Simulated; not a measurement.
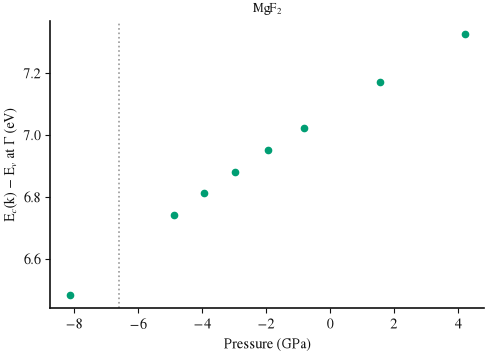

Lowest conduction level at Γ, counted from the valence-band top at Γ. One run is left out (dotted line).

System: rutile-type MgF2, space group P4_2/mnm, 6 atoms in the cell. The cell is scaled at fixed shape and fractional positions. At 10.73 Å³/atom, a = 4.621 Å, c = 3.016 Å (tetragonal axes). Method: LDA, all-electron LAPW, no spin polarisation, no spin-orbit coupling, 5×5×7 k mesh, Fermi-Dirac smearing of 0.02 eV.

| pressure | Γ (eV) | volume (Å³/atom) |
| --- | --- | --- |
| −8.1 GPa | 6.48 | 11.38 |
| −4.9 GPa | 6.74 | 10.95 |
| −3.9 GPa | 6.81 | 10.84 |
| −3.0 GPa | 6.88 | 10.73 |
| −1.9 GPa | 6.95 | 10.63 |
| −0.8 GPa | 7.02 | 10.52 |
| 1.6 GPa | 7.17 | 10.31 |
| 4.2 GPa | 7.33 | 10.09 |

### Estimate the values at −6.6 GPa.

A fit through the other points gives 6.61 eV at Γ (a parabola). The run itself gives 6.61 eV, within 0.01 eV of the estimate.

### What is the pressure coefficient?

A straight line through the points has a slope of +68 at Γ (meV per GPa). The points bend away from straight lines by up to 0.03 eV, so these are means over the range.

LDA, GGA and most meta-GGA functionals understate gaps. A mesh with an odd division misses points of the zone boundary, where a smaller gap can lie.

Timing: 9 timed runs behind this (inputs of 6 atoms) took 13 to 29 s of wall time each (median 16 s), on 2 threads of Arm Neoverse V2. Launch command: `dft run input.yaml --threads 2 --pin off --max-ram 8192MiB --backend cpu --events-out ev --progress --plain --runs-dir out`. The hosts were shared, so the times are rough. The program was a development build.
